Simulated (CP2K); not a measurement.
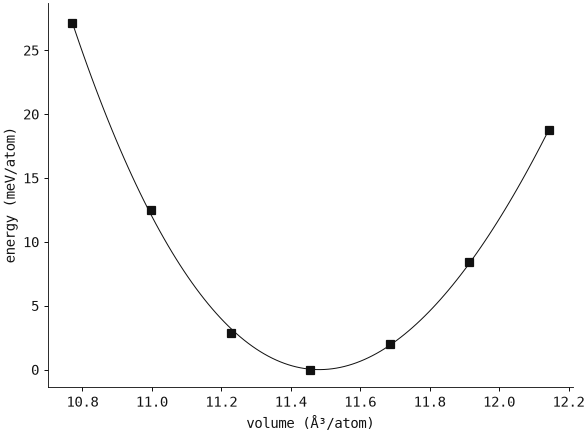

The picture above shows the energy against volume.

How it was computed, with CP2K 2026.2: DFT in Gaussian orbitals with a plane-wave density, no spin polarisation; energies at scaled volumes of the given cell, shape and fractions fixed, counted from the fit's minimum, third-order Birch-Murnaghan fit. Level: PBEsol.

Q: For which of these solids was it computed?
A. Cu, P6_3/mmc (No. 194)
B. Ta₂C, P-3m1 (No. 164)
C. Br, Cmce (No. 64)

A: A, Cu: energy from −0.03 meV/atom to 27.17 meV/atom, V0 11.48 Å³/atom, B0 175 GPa. The others give: Ta₂C, energy from 0.83 meV/atom to 57.98 meV/atom, V0 13.61 Å³/atom, B0 290 GPa; Br, energy from 0.25 meV/atom to 26.30 meV/atom, V0 34.99 Å³/atom, B0 26.7 GPa.

For Br, limits of the calculation: the atomic fractions, and in a volume scan the shape, are frozen while scaling, which makes layered, chain and framework solids too stiff.

For Cu, limits of the calculation: the atomic fractions, and in a volume scan the shape, are frozen while scaling, which makes layered, chain and framework solids too stiff.

For Ta₂C, limits of the calculation: the atomic fractions, and in a volume scan the shape, are frozen while scaling, which makes layered, chain and framework solids too stiff.

Timing: 3 timed runs behind this (PBEsol equation of state; inputs of 3 to 4 atoms) took 42 s to 22 min of wall time each, on 1 to 3 threads of Arm Neoverse V1 or Arm Neoverse V2. The hosts were shared, so the times are rough.
